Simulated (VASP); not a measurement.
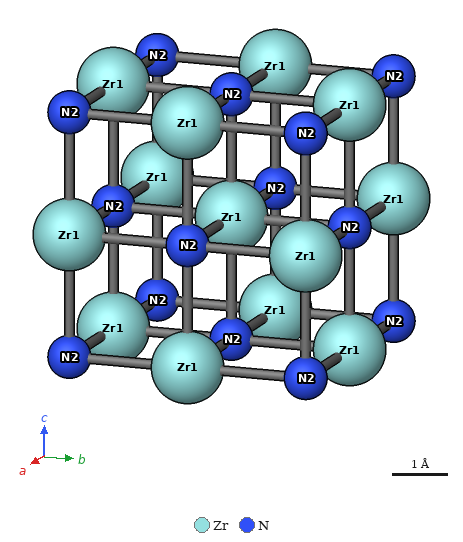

Figure 1. The input geometry of run A (ball-and-stick view of the cell 4 times as large as that of the calculation, set on its symmetry axes, seen slightly off an axis; atoms are numbered from 1 in the order of the input).

## From ZrN to HfB

System: ZrN (Fm-3m, 2 atoms in the cell).
Method of run A: Kohn-Sham DFT of a periodic cell, PBE, VASP PAW PBE potentials, recommended, no spin polarisation (VASP 6.6.1).
System of run B: HfB (Fm-3m, 2 atoms in the cell).

On run A: The structure derives from an entry of the Crystallography Open Database. On run B: The structure derives from an entry of the Crystallography Open Database. 

**INCAR, run A**
```
  PREC = Accurate
  ENCUT = 520
  EDIFF = 1E-6
  ISMEAR = 0
  SIGMA = 0.1
  LREAL = F
  LASPH = T
  NELM = 120
  ALGO = Normal
  ISIF = 3
  LWAVE = F
  LCHARG = F
  GGA = PE
  IBRION = 2
  NSW = 90
  EDIFFG = -0.01
```

**KPOINTS, run A**
```
Automatic mesh
0
Gamma
  10 10 10
```

**POSCAR, run A**
```
ZrN
1.0
    0.0000000000      2.3000000000      2.3000000000
    2.3000000000      0.0000000000      2.3000000000
    2.3000000000      2.3000000000      0.0000000000
Zr N
1 1
Direct
    0.5000000000      0.5000000000      0.5000000000
    0.0000000000      0.0000000000      0.0000000000
```

Launched with:
```bash
cat potpaw_PBE.64/Zr_sv/POTCAR potpaw_PBE.64/N/POTCAR > POTCAR
mpirun -np 1 vasp_std > vasp.out
```

Hardware: 1 thread of Intel Xeon (Sapphire Rapids), 64 GiB of memory available, shared host.

**OSZICAR and lines of OUTCAR (run A)**
```
N       E                     dE             d eps       ncg     rms          rms(c)
DAV:   1     0.116962483797E+03    0.11696E+03   -0.91770E+03  1128   0.139E+03
DAV:   2    -0.159176471145E+02   -0.13288E+03   -0.12631E+03  1360   0.364E+02
DAV:   3    -0.237235838039E+02   -0.78059E+01   -0.77168E+01  1968   0.797E+01
DAV:   4    -0.238379652321E+02   -0.11438E+00   -0.11434E+00  1308   0.754E+00
DAV:   5    -0.238398209487E+02   -0.18557E-02   -0.18556E-02  1688   0.819E-01    0.213E+01
DAV:   6    -0.204641839354E+02    0.33756E+01   -0.17753E+01  1392   0.336E+01    0.878E+00
DAV:   7    -0.203909653860E+02    0.73219E-01   -0.12140E+00  1468   0.861E+00    0.613E+00
[...]
   2 F= -.20368267E+02 E0= -.20366156E+02  d E =0.193229E-03
       N       E                     dE             d eps       ncg     rms          rms(c)
DAV:   1    -0.203702218298E+02   -0.19550E-02   -0.58198E-02  1144   0.287E+00    0.522E-01
DAV:   2    -0.203688090545E+02    0.14128E-02   -0.34281E-03  1160   0.713E-01    0.159E-01
DAV:   3    -0.203685269287E+02    0.28213E-03   -0.18861E-03  1644   0.397E-01    0.749E-02
DAV:   4    -0.203685487631E+02   -0.21834E-04   -0.31284E-05  1372   0.696E-02    0.413E-02
DAV:   5    -0.203685688240E+02   -0.20061E-04   -0.19435E-05  1760   0.261E-02    0.179E-02
DAV:   6    -0.203685729613E+02   -0.41373E-05   -0.11921E-05  1760   0.230E-02    0.286E-03
DAV:   7    -0.203685728763E+02    0.84965E-07   -0.14352E-07   612   0.398E-03
   3 F= -.20368573E+02 E0= -.20366457E+02  d E =-.112601E-03
[... from OUTCAR:]
  free energy    TOTEN  =       -20.36857288 eV
  energy without entropy =      -20.36434046  energy(sigma->0) =      -20.36645667
 E-fermi :  11.9077     XC(G=0): -12.4647     alpha+bet :-18.8659
  free  energy   TOTEN  =       -20.3685728763 eV
  energy  without entropy=      -20.3643404646  energy(sigma->0) =      -20.36645667
```

The input of run B differs as follows (lines with − go, lines with + come):
```diff
-  10 10 10
+  16 16 16
-ZrN
+HfB
-    0.0000000000      2.3000000000      2.3000000000
-    2.3000000000      0.0000000000      2.3000000000
-    2.3000000000      2.3000000000      0.0000000000
-Zr N
+    0.0000000000      2.3100000000      2.3100000000
+    2.3100000000      0.0000000000      2.3100000000
+    2.3100000000      2.3100000000      0.0000000000
+Hf B
```

Predict how the results change.

The total energies belong to different systems, so their difference says nothing on which is more stable or more accurate. The volume per atom goes from 12.14 to 14.13 Å³. The SCF takes 64 iterations over all geometry steps against 27. The irreducible k-points go from 47 to 145. On the same kind of shared host run B took about 5 times as long.

**OSZICAR and lines of OUTCAR (run B)**
```
N       E                     dE             d eps       ncg     rms          rms(c)
DAV:   1     0.146648421856E+02    0.14665E+02   -0.76211E+03  2908   0.123E+03
DAV:   2    -0.179697644033E+02   -0.32635E+02   -0.31393E+02  3622   0.194E+02
DAV:   3    -0.187899225907E+02   -0.82016E+00   -0.81075E+00  3780   0.233E+01
DAV:   4    -0.187942023986E+02   -0.42798E-02   -0.42687E-02  3598   0.173E+00
DAV:   5    -0.187942281652E+02   -0.25767E-04   -0.25763E-04  3572   0.113E-01    0.665E+01
DAV:   6    -0.172300593941E+02    0.15642E+01   -0.51322E+00  3182   0.139E+01    0.423E+01
DAV:   7    -0.171832751062E+02    0.46784E-01   -0.95005E-01  3438   0.690E+00    0.927E+00
[...]
DAV:   2    -0.174640432010E+02    0.50324E-05   -0.73846E-06  2902   0.280E-02    0.192E-02
DAV:   3    -0.174640414533E+02    0.17477E-05   -0.49971E-06  3072   0.201E-02    0.150E-02
DAV:   4    -0.174640414681E+02   -0.14881E-07   -0.58982E-08  1462   0.295E-03
  14 F= -.17464041E+02 E0= -.17461810E+02  d E =-.266514E-04
       N       E                     dE             d eps       ncg     rms          rms(c)
DAV:   1    -0.174640761409E+02   -0.34688E-04   -0.71333E-04  2902   0.266E-01    0.651E-02
DAV:   2    -0.174640563368E+02    0.19804E-04   -0.30182E-05  2906   0.564E-02    0.349E-02
DAV:   3    -0.174640499130E+02    0.64238E-05   -0.19339E-05  3124   0.394E-02    0.291E-02
DAV:   4    -0.174640499698E+02   -0.56818E-07   -0.21638E-07  1578   0.559E-03
  15 F= -.17464050E+02 E0= -.17461817E+02  d E =-.351531E-04
[... from OUTCAR:]
  free energy    TOTEN  =       -17.46404997 eV
  energy without entropy =      -17.45958312  energy(sigma->0) =      -17.46181655
 E-fermi :   4.2871     XC(G=0): -11.6659     alpha+bet :-13.3725
  free  energy   TOTEN  =       -17.4640499698 eV
  energy  without entropy=      -17.4595831218  energy(sigma->0) =      -17.46181655
```

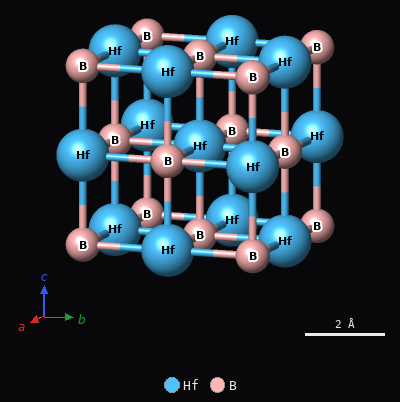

Figure 2. The input structure of run B (ball-and-stick view of the cell 4 times as large as that of the calculation, set on its symmetry axes, seen slightly off an axis).

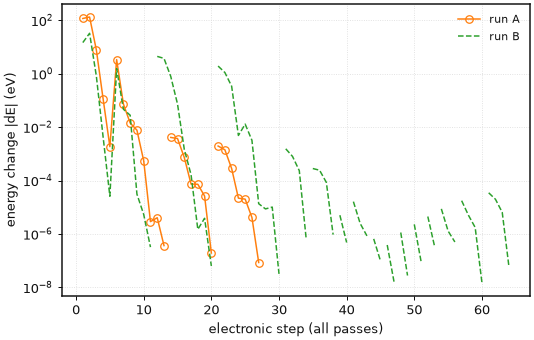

Figure 3. Convergence of the two runs: energy change |dE| against the electronic step. A break in a curve parts two SCF passes. Run A takes 27 steps in all, and run B takes 64.

**The two runs side by side**

```csv
quantity,run A,run B
outcome,converged,converged
free energy per atom (eV),−10.1843,−8.7320
"energy per atom, smearing taken to zero (eV)",−10.1832,−8.7309
gap on the mesh (eV),0.00,0.00
pressure (GPa),0.01,0.00
volume per atom (Å³),12.14,14.13
largest force (eV/Å),0.000,0.000
SCF iterations,27,64
irreducible k-points,47,145
```

For run A: The cell holds an odd number of electrons but the run has no spin polarisation. For run B: Spin–orbit coupling is left out, which matters for Hf. The volume changed by more than 5 % on the plane waves of the start, so the result carries a basis error; a second relaxation from the end is advised.

Of two timed runs behind this (PBE cell relaxation; inputs of 2 atoms), the shorter needed 14 s of wall time and the longer 68 s, on one MPI rank of Intel Xeon Platinum 8488C (Sapphire Rapids). The machines were shared with other jobs, which can slow a run.
